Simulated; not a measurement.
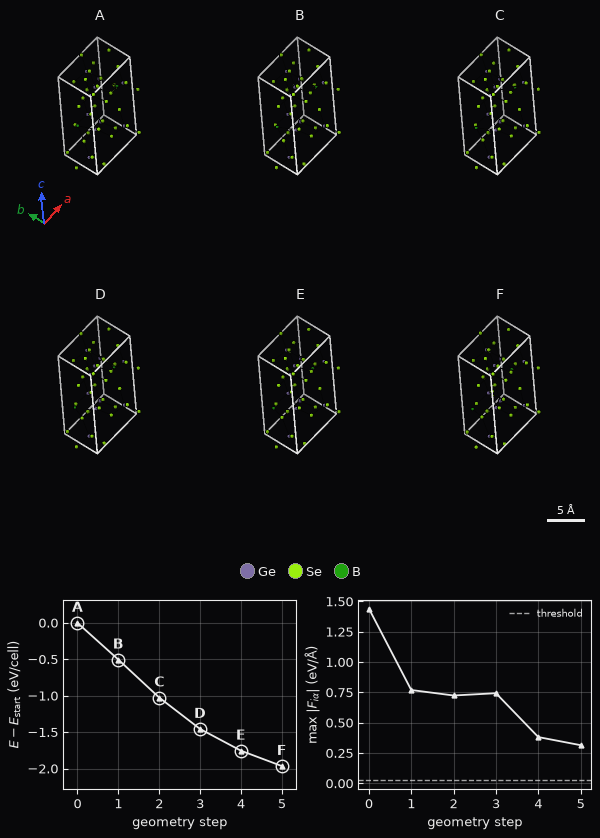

Frames of a relaxation of a defect cell of composition Ge10BSe20, marked on the history of the run. Style: ball-and-stick. Shown: the cell of the calculation, reduced to other axes (origin shifted), slightly off an axis. Lengths and directions refer to the drawn axes.

Case: B interstitial, charge +0, atoms relaxed at the host's cell.

These are results of DFT PBE, scalar-relativistic, plane waves, PAW, not measurements. (plane-wave cutoff 420 eV; k-point mesh 2 × 2 × 2; occupations gaussian; smearing width 0.01 eV; collinear spin; atoms relaxed in a fixed cell; force threshold 0.025 eV/Å; at most 45 steps)

Describe the path.

Answer. The run was cut off at its time limit before it had confirmed the relaxation, so the last structure need not be the relaxed one. The energy falls by 1.965 eV per cell of the calculation in 5 geometry steps. Largest force component: 1.4 eV/Å at the start, 0.32 eV/Å at the end. The largest move is that of the B atom, 0.91 Å along [−3 2 −1]. By element the largest moves are B 0.91 Å, Se 0.55 Å, Ge 0.30 Å. The lattice vectors keep their values. Some distances before and after: B–Se 2.601 → 3.749 Å, B–Se 2.637 → 1.951 Å, B–Ge 2.629 → 3.283 Å, B–Se 2.592 → 1.977 Å. Among the angles between lasting bonds that change: Ge–Se–B 81.4° → 107.0°, Ge–Se–Ge 109.9° → 99.5°, Se–Ge–Se 120.3° → 130.5°. The run took 33 min on 4 threads of Arm Neoverse V1 (shared host), peak memory 5.9 GiB. From step 0 to 1: the B atom moves most (0.20 Å), energy −0.504 eV per cell of the calculation. From step 1 to 2: the B atom moves most (0.19 Å), energy −0.521 eV per cell of the calculation. From step 2 to 3: the B atom moves most (0.19 Å), energy −0.431 eV per cell of the calculation. From step 3 to 4: the B atom moves most (0.20 Å), energy −0.298 eV per cell of the calculation. From step 4 to 5: the B atom moves most (0.20 Å), energy −0.211 eV per cell of the calculation.

| step | E − E(0), meV/atom | largest force component, eV/Å |
| --- | --- | --- |
| 0 | 0.00 | 1.4416 |
| 1 | -16.26 | 0.7702 |
| 2 | -33.05 | 0.7248 |
| 3 | -46.96 | 0.7437 |
| 4 | -56.57 | 0.3821 |
| 5 | -63.37 | 0.3152 |
